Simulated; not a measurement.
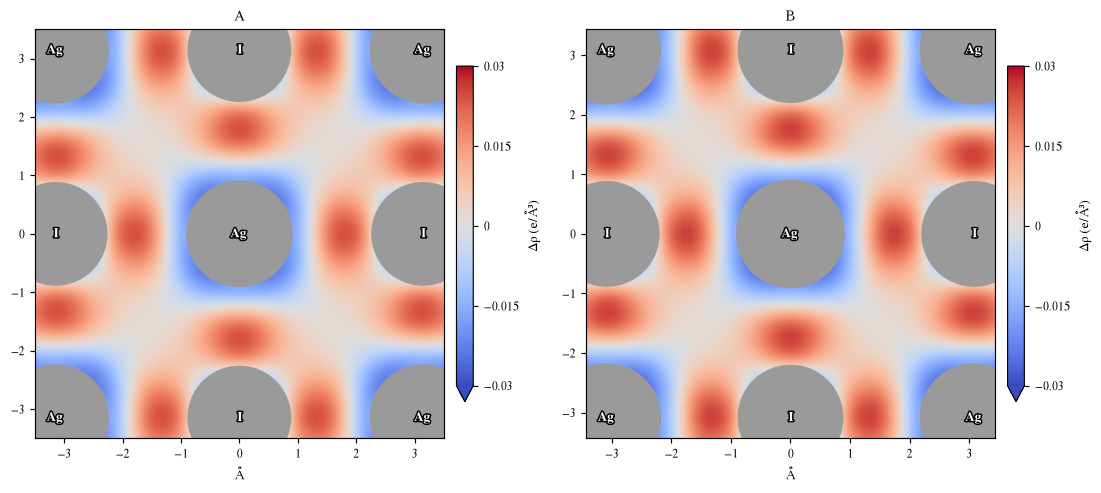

AgI: deformation density on the (001) plane of the conventional cell at two volumes, with the same fractional coordinates and one colour scale. Grey discs cover the cores. Panel A has 106 % of the volume of panel B.

Space group Fm-3m. The cell comes from a database of computed structures, not from a measurement.

Computed with an electronic-structure code, DFT PBE, scalar-relativistic, plane waves, PAW.

Q: How do bonds, bonding charge and pressure respond to this change of volume?

A: From B to A, Ag–I goes from 3.08 to 3.14 Å, and Δρ at its midpoint stays at +0.02 e/Å³. The pressure is −0.2 GPa in B and −1.8 GPa in A. Bader charges in B: Ag +0.34 and I −0.34 e; in A: Ag +0.36 and I −0.36 e. The rearranged charge is 0.10 e an atom in B and 0.10 e in A.

Of two timed runs behind this (inputs of 2 atoms), the shorter took 9.4 s of wall time and the longer 9.6 s, on one thread of Arm Neoverse V1. The hosts were shared, and the program was a development build.
